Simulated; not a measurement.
# Run report: Al₂₄N₂₅, single-point calculation (part 2 of 2)

Continued. System: Al₂₄N₂₅ (defect cell, 49 atoms in the cell). Method: DFT PBE, scalar-relativistic, plane waves, PAW, spin-polarised; cutoff 420 eV, 2×2×2 k-mesh, Gaussian smearing of 0.05 eV, collinear spins. The structure derives from a Materials Project entry.

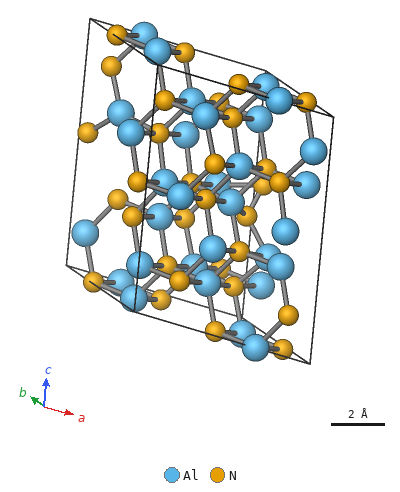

The structure as given in the input (ball-and-stick view of the cell of the calculation, seen slightly off an axis). An atom can appear more than once, as a periodic image.

## What the program printed, continued
```
--- Forces (eV/Å), atoms counted from 1 ---
  atom   1  Al     0.00410536    -0.00487064     0.00717477
  atom   2  Al    -0.00057632    -0.00920149    -0.00504854
  atom   3  Al    -0.00455691     0.00196708     0.00388619
  atom   4  Al    -0.00749191    -0.00386759    -0.00045690
  atom   5  Al     0.01616936    -0.00271633     0.01836369
  atom   6  Al    -0.00013958    -0.00709383    -0.02702755
  atom   7  Al     0.00292734     0.00259809    -0.00300248
  atom   8  Al    -0.00453813     0.00884981     0.00406251
  atom   9  Al     0.00385044     0.00478295    -0.00492244
  atom  10  Al     0.00818784    -0.00285322     0.00417145
  atom  11  Al    -0.00112161    -0.00250403     0.00318469
  atom  12  Al     0.00139919    -0.00071176    -0.00367350
  atom  13  Al    -0.00045972    -0.00124657     0.00093325
  atom  14  Al    -0.00543942    -0.00707455    -0.00177744
  atom  15  Al     0.00825571     0.00288748     0.00084187
  atom  16  Al    -0.04627341    -0.02390891    -0.00059316
  atom  17  Al     0.02413096    -0.01465297     0.01231346
  atom  18  Al     0.00261967    -0.00082215    -0.00606353
  atom  19  Al    -0.01304439     0.03678118     0.00321790
  atom  20  Al     0.01171686    -0.00323309    -0.00442907
  atom  21  Al    -0.00120918     0.00146834    -0.00253853
  atom  22  Al     0.00435136     0.00082572     0.00377380
  atom  23  Al    -0.00007110    -0.00827842     0.00085042
  atom  24  Al    -0.00553041     0.00994420     0.00046404
  atom  25  N      0.00509384     0.00249197    -0.00170803
  atom  26  N      0.00132839     0.01711149     0.00355433
  atom  27  N      0.00373274     0.01103336    -0.00293463
  atom  28  N      0.01271613    -0.00104810     0.00362467
  atom  29  N      0.00406983    -0.00997996     0.02781784
  atom  30  N     -0.00215174     0.00046894     0.00083741
  atom  31  N      0.00326448    -0.00178918     0.00321431
  atom  32  N     -0.00260416    -0.01015992    -0.00061788
  atom  33  N     -0.00054782    -0.00337522     0.00388374
  atom  34  N     -0.01588499    -0.00777797    -0.00176977
  atom  35  N     -0.00156633    -0.00162387    -0.00182005
  atom  36  N     -0.00114541     0.00447141     0.00186827
  atom  37  N      0.00140471     0.00603435    -0.00216081
  atom  38  N      0.00241166     0.00402763     0.00178799
  atom  39  N     -0.01365220    -0.00761697     0.00703319
  atom  40  N      0.00412851     0.00458918     0.00540816
  atom  41  N     -0.00185205    -0.00079854    -0.01221441
  atom  42  N     -0.00343212    -0.00046036     0.01363412
  atom  43  N     -0.00199973     0.01203705    -0.01478387
  atom  44  N     -0.00068437    -0.00274611    -0.00434908
  atom  45  N     -0.00163921    -0.00510711     0.01352209
  atom  46  N     -0.00197443    -0.00203246    -0.00766278
  atom  47  N      0.00163590     0.00087925     0.00401772
  atom  48  N     -0.00366583     0.00070682    -0.00533923
  atom  49  N      0.01576709     0.01358218    -0.03855290
  max |Σ_I F_I| component: 1.49e-5 eV/Å
--- Band table (eV; the first three rows and the last of 16) ---
  k-point 0 ↑: bands = ["-10.5206", "-7.5694", "-6.8295", "-6.6543", "-5.8451", "-5.7105", "-5.6270", "-5.6223", "-5.5809", "-5.5685", "-5.5434", "-5.5235", "-5.4067", "-5.2328", "-5.2082", "-5.1504", "-5.0863", "-5.0791", "-5.0609", "-5.0171", "-4.7190", "-4.2570", "-4.1584", "-4.0732", "-2.3047", "1.4462", "1.4847", "1.8328", "1.9926", "2.0109", "2.1337", "2.2984", "2.5109", "2.5843", "2.8301", "2.8977", "3.1109", "3.1203", "3.1368", "3.1536", "3.1890", "3.2068", "3.4092", "3.6509", "4.0517", "4.0978", "4.2282", "4.2816", "4.3915", "4.4394", "4.5744", "4.6846", "4.7100", "4.8604", "4.9825", "5.0505", "5.3043", "5.3526", "5.3696", "5.4199", "5.5257", "5.6240", "5.6821", "5.6937", "5.7617", "5.7746", "5.7963", "5.8001", "5.8533", "5.9185", "5.9240", "6.0031", "6.0608", "6.1000", "6.2653", "6.4755", "6.5591", "6.8827", "6.9181", "7.2935", "7.3119", "7.3446", "7.3531", "7.4216", "7.4275", "7.4997", "7.5173", "7.5452", "7.5516", "7.5742", "7.5884", "7.5961", "7.6256", "7.6406", "7.6677", "7.7005", "9.0572", "9.1194", "9.2692", "12.3901", "13.1764", "13.8547", "13.8706", "14.1092", "14.1361", "14.2284", "14.3619", "14.4358", "14.4925", "14.5777", "14.5808", "14.7263", "14.7665", "14.8453", "14.8733", "14.9934", "15.1417"]
  k-point 1 ↑: bands = ["-10.5204", "-7.4702", "-7.2190", "-5.9517", "-5.9326", "-5.7999", "-5.7182", "-5.6929", "-5.6831", "-5.6546", "-5.5786", "-5.3712", "-5.3231", "-5.2757", "-5.2479", "-5.2463", "-5.2056", "-5.2007", "-4.9109", "-4.7541", "-4.6216", "-4.5173", "-4.1372", "-4.0498", "-2.2726", "1.4507", "1.5769", "2.0867", "2.2968", "2.2981", "2.3328", "2.3593", "2.3813", "2.4628", "2.4648", "2.4901", "2.6515", "2.6979", "2.9779", "3.1786", "3.2693", "3.4193", "3.4975", "3.7605", "3.8958", "4.1479", "4.1748", "4.2815", "4.4944", "4.5441", "4.6310", "4.7161", "4.8069", "4.8208", "5.0763", "5.1773", "5.1912", "5.3392", "5.3932", "5.4170", "5.4946", "5.5233", "5.5542", "5.5983", "5.6863", "5.6951", "5.7223", "5.7781", "6.0382", "6.0426", "6.1997", "6.2409", "6.3075", "6.3539", "6.5069", "6.6278", "6.7706", "6.8679", "6.9058", "6.9523", "7.0163", "7.1100", "7.1340", "7.2199", "7.2604", "7.3699", "7.4034", "7.4721", "7.5222", "7.5356", "7.5657", "7.5732", "7.5956", "7.6072", "7.6872", "8.5658", "8.6831", "9.1911", "9.2599", "13.3019", "13.3259", "13.9458", "14.0995", "14.1365", "14.2194", "14.2840", "14.3274", "14.3420", "14.4289", "14.4532", "14.4869", "14.5447", "14.5707", "14.6243", "14.6700", "14.8033", "14.8954"]
  k-point 2 ↑: bands = ["-10.5148", "-7.1190", "-6.9641", "-6.6902", "-6.4902", "-6.0224", "-6.0030", "-5.9587", "-5.7901", "-5.6823", "-5.5395", "-5.4722", "-5.1627", "-4.8186", "-4.8009", "-4.7842", "-4.7184", "-4.6951", "-4.6630", "-4.6558", "-4.6315", "-4.6151", "-4.6019", "-4.5682", "-2.2463", "1.3842", "1.5613", "2.0926", "2.1654", "2.1670", "2.2618", "2.3891", "2.5170", "2.5932", "2.6558", "2.7201", "2.9259", "3.0258", "3.0565", "3.1503", "3.2460", "3.3334", "3.4170", "3.5534", "3.6569", "3.7744", "3.8965", "3.9793", "4.3078", "4.3829", "4.5150", "4.6723", "4.7122", "4.7489", "4.9776", "5.0642", "5.2533", "5.3083", "5.3887", "5.4816", "5.5243", "5.6153", "5.6358", "5.6833", "5.7795", "5.8496", "5.8947", "5.9333", "5.9424", "6.0341", "6.1065", "6.1865", "6.2853", "6.3542", "6.4147", "6.4455", "6.4884", "6.7299", "6.7705", "6.8445", "6.9942", "7.1001", "7.1242", "7.1821", "7.2304", "7.4263", "7.5783", "7.6241", "7.7025", "7.7761", "7.8326", "7.8942", "7.9332", "8.0948", "8.1322", "8.1996", "8.2802", "9.0158", "9.2749", "13.5327", "13.6906", "13.7366", "13.8092", "13.8759", "13.8921", "14.1955", "14.3157", "14.5164", "14.6585", "14.7561", "14.7975", "14.8304", "14.9395", "14.9670", "15.0024", "15.2213", "15.2793"]
  k-point 7 ↓: bands = ["-10.1591", "-6.8274", "-6.7863", "-6.7665", "-6.6234", "-6.1992", "-6.1420", "-5.8142", "-5.8076", "-5.6699", "-5.5426", "-5.5369", "-5.3058", "-5.0475", "-5.0306", "-4.9770", "-4.8578", "-4.8500", "-4.7774", "-4.6514", "-4.3349", "-4.1649", "-4.1324", "-4.1275", "-1.7484", "1.2901", "1.7388", "2.0133", "2.1348", "2.2691", "2.3261", "2.4675", "2.7036", "2.8078", "2.8919", "3.1190", "3.1436", "3.1918", "3.2478", "3.2761", "3.4051", "3.4669", "3.5364", "3.9114", "3.9325", "3.9941", "4.0288", "4.0380", "4.0738", "4.1132", "4.2029", "4.2228", "4.2429", "4.4030", "4.5323", "4.5427", "4.7155", "4.7696", "4.8294", "5.2152", "5.3864", "5.4707", "5.6004", "5.7171", "5.7634", "5.7783", "5.9171", "5.9777", "6.0907", "6.1073", "6.1534", "6.2135", "6.4742", "6.4899", "6.5914", "6.6845", "6.7059", "7.1364", "7.2328", "7.3095", "7.3376", "7.4007", "7.4160", "7.4633", "7.4720", "7.5316", "7.5360", "7.6103", "7.6118", "7.7177", "7.7453", "7.7475", "7.9223", "8.1920", "8.2477", "8.2853", "8.3128", "9.0687", "9.9801", "12.9999", "13.4051", "14.0240", "14.0502", "14.2568", "14.3007", "14.5257", "14.6036", "14.6667", "14.7774", "14.8559", "14.8588", "15.0600", "15.3244", "15.8293", "15.8429", "15.9022", "15.9275"]
--- Löwdin populations: 49 sites ---
  site symbol       q [e]    m [muB]
     0     Al      1.8774    -0.0006
     1     Al      1.8792    -0.0000
     2     Al      1.8773     0.0011
     3     Al      1.8810    -0.0004
     4     Al      1.8599     0.0094
     5     Al      1.8594     0.0088
     6     Al      1.8771     0.0011
     7     Al      1.8811    -0.0004
     8     Al      1.8791    -0.0001
     9     Al      1.8773    -0.0005
    10     Al      1.8824    -0.0001
    11     Al      1.8756    -0.0001
    12     Al      1.8744     0.0002
    13     Al      1.8596    -0.0005
    14     Al      1.8791     0.0003
    15     Al      1.8789     0.0010
    16     Al      1.8646    -0.0047
    17     Al      1.8691     0.0001
    18     Al      1.8789     0.0022
    19     Al      1.8791     0.0002
    20     Al      1.8744     0.0002
    21     Al      1.8600    -0.0005
    22     Al      1.8780     0.0009
    23     Al      1.8778     0.0009
    24      N      6.0519     0.0031
    25      N      6.0519     0.0074
    26      N      6.0472     0.0136
    27      N      6.0471     0.0030
    28      N      5.5895     0.3564
    29      N      6.0434     0.0007
    30      N      6.0473     0.0029
    31      N      6.0476     0.0121
    32      N      6.0518     0.0029
    33      N      6.0523     0.0069
    34      N      6.0447     0.0006
    35      N      6.0448     0.0006
    36      N      6.0399     0.0010
    37      N      6.0458     0.0016
    38      N      6.0288     0.0642
    39      N      6.0212     0.0105
    40      N      6.0335     0.0214
    41      N      6.0340     0.0201
    42      N      6.0312     0.0582
    43      N      6.0210     0.0113
    44      N      6.0460     0.0016
    45      N      6.0399     0.0010
    46      N      6.0440     0.0008
    47      N      6.0462     0.0010
    48      N      5.5868     0.3622
  spilling = 0.009550 (of n_electrons = 197.000000)
--- Band densities, each state counted as filled ---
  window                                       electrons  max residual (eV)  cut levels
  e_range: [-0.83, -0.22]            2.125000 + 1.125000             1.2e-6           0
  e_range: [0.22, 0.83]              0.000000 + 1.000000             7.7e-5           0
  e_range: [0.2, 0.37]               0.000000 + 1.000000             7.7e-5           0
```

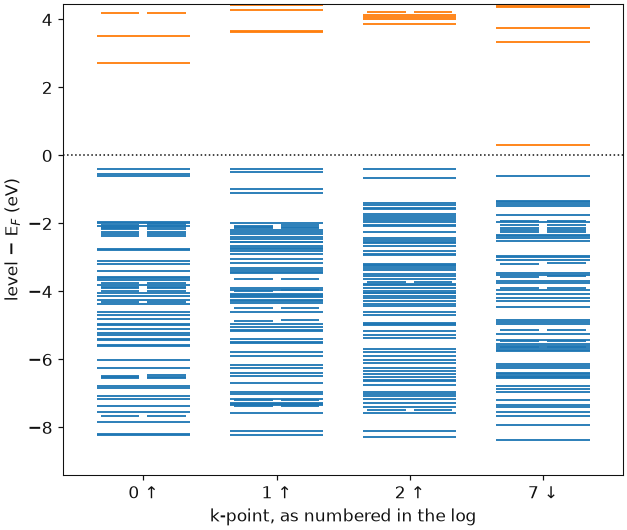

Kohn–Sham levels near the Fermi level (dotted) at the few k-points that the log prints; levels within 0.02 eV of each other stand side by side. Among these points the highest filled and lowest empty levels are 0.71 eV apart; the gap on the full mesh, 0.46 eV, has an edge at a point that isn't printed.

## Results in brief

| quantity | value |
| --- | --- |
| outcome | converged |
| electrons treated | 197 |
| free energy | −22555.7054 eV |
| Fermi energy | 9.666 eV |
| gap on the k-point mesh | 0.46 eV |
| net moment of the cell | 1.00 μB |
| integrated absolute moment | 1.07 μB |
| largest force (length of the vector) | 0.052 eV/Å |
| hardware | 4 threads of Arm Neoverse V1, 24 GiB of memory available, shared host |
| wall time | 32 s (CPU time 2.1 min) |
| peak memory | 1.9 GiB |

Notes on the run: no lower state was ruled out.
